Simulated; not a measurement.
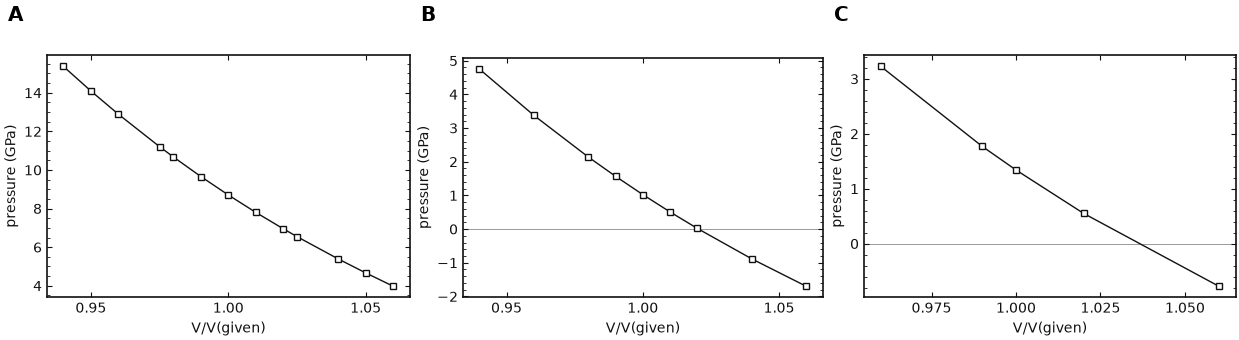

Each panel shows the pressure against V/V(given) for one of these solids: CuI, Cmcm (No. 63), 29.8 Å³/atom; Sb, Fm-3m (No. 225), 24.5 Å³/atom; SnSe, Fm-3m (No. 225), 27.3 Å³/atom.

Computed with an electronic-structure code: periodic Kohn-Sham DFT of a crystal at fixed atoms, scaled to the stated factor times the given cell; pressure positive in compression, energy less spherical unpolarised free atoms. Level: PBE.

Q: Match the panels to the solids.

A: A is Sb (pressure from 4.0 GPa to 15.4 GPa); B is SnSe (pressure from −1.700 GPa to 4.755 GPa); C is CuI (pressure from −0.775 GPa to 3.227 GPa).

For CuI, limits of the calculation: field gradient without spin-orbit coupling on heavy atoms; no spin-orbit coupling on heavy atoms; the atomic fractions, and in a volume scan the shape, are frozen while scaling, which makes layered, chain and framework solids too stiff.

For Sb, limits of the calculation: no spin-orbit coupling on heavy atoms; the volumes run don't bracket the minimum of the energy, so any equilibrium value is extrapolated.

For SnSe, limits of the calculation: small gap, it may come from the mesh.

Cost: 27 timed runs behind this took 1.4 to 51 s of wall time each (median 3.6 s), on one thread of various Intel Xeon processors. Launch command of the longest: `dft run input.yaml --threads 1 --pin off --max-ram 4096MiB --backend cpu --events-out ev --progress --plain --runs-dir out`. The hosts were shared, and the program was a development build.
